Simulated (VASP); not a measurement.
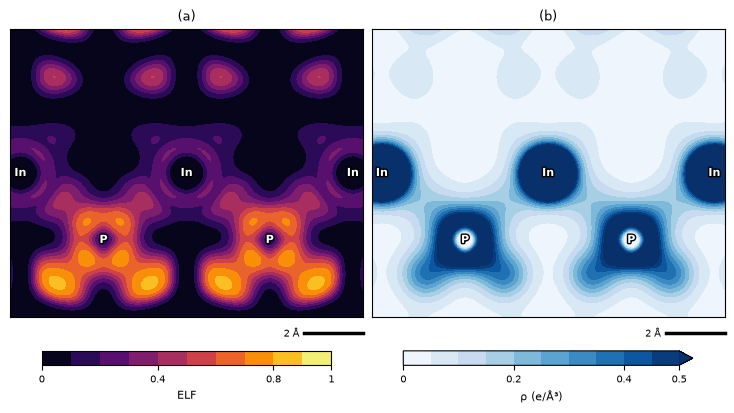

The picture shows: InPS4. (a) ELF; (b) valence electron density on the (100) plane of the conventional cell.

Space group I-4; computed pressure about 3 GPa in this cell.

Computed with Kohn-Sham DFT of a periodic cell, PBE, VASP PAW PBE potentials, recommended in VASP.

In a PAW calculation such maps are meaningful between the atoms, not at the nuclei.

What do the fields say about this system?

Answer. The plane passes through In and P nuclei.
Between the atoms the lowest density in this plane is 0.008 e/Å³.
The ELF also peaks beside S, away from the bonds: lone-pair regions.

Metal or insulator at this level of theory?

Answer. It is gapped, with a Kohn–Sham gap of 2.5 eV at the computed k-points, an upper bound to the gap of this method.

Timing: the PBE single point behind this (6 atoms in its input) took 4.5 min (wall time) on one MPI rank of Intel Xeon Platinum 8488C (Sapphire Rapids). Command: `mpirun -np 1 vasp_std > vasp.out`. The host was shared with other jobs.
